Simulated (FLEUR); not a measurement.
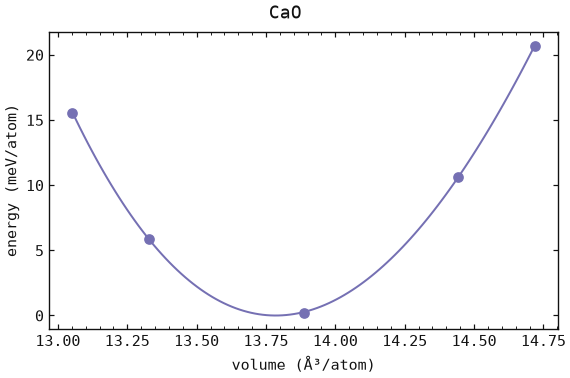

Calculation (FLEUR MaX-R8.1 (later development tree)): all-electron LAPW DFT, no spin polarisation; energies at scaled volumes of the given cell, shape and fractions fixed, counted from the fit's minimum, third-order Birch-Murnaghan fit. Level: r2SCAN.

- k mesh: 10×10×10
- occupations: Fermi–Dirac
- smearing width: 0.05 eV
- potentials: all electron
- program settings: basis FLAPW, kmax 4.24 1/bohr

Cell as given: a = 3.399 Å, b = 3.399 Å, c = 3.399 Å, α = 60.00°, β = 60.00°, γ = 60.00°; 2 atoms.

**Figure.** Energy against volume for CaO, space group Fm-3m (No. 225).

A third-order Birch–Murnaghan fit gives V0 = 13.79 Å³/atom, B0 = 117 GPa and B′ = 4.0. The energy is 15.54 meV/atom at volume 13.05 Å³/atom and 20.67 meV/atom at 14.72 Å³/atom; the lowest computed point is at volume 13.89 Å³/atom (0.16 meV/atom), and no other minimum shows among the points.
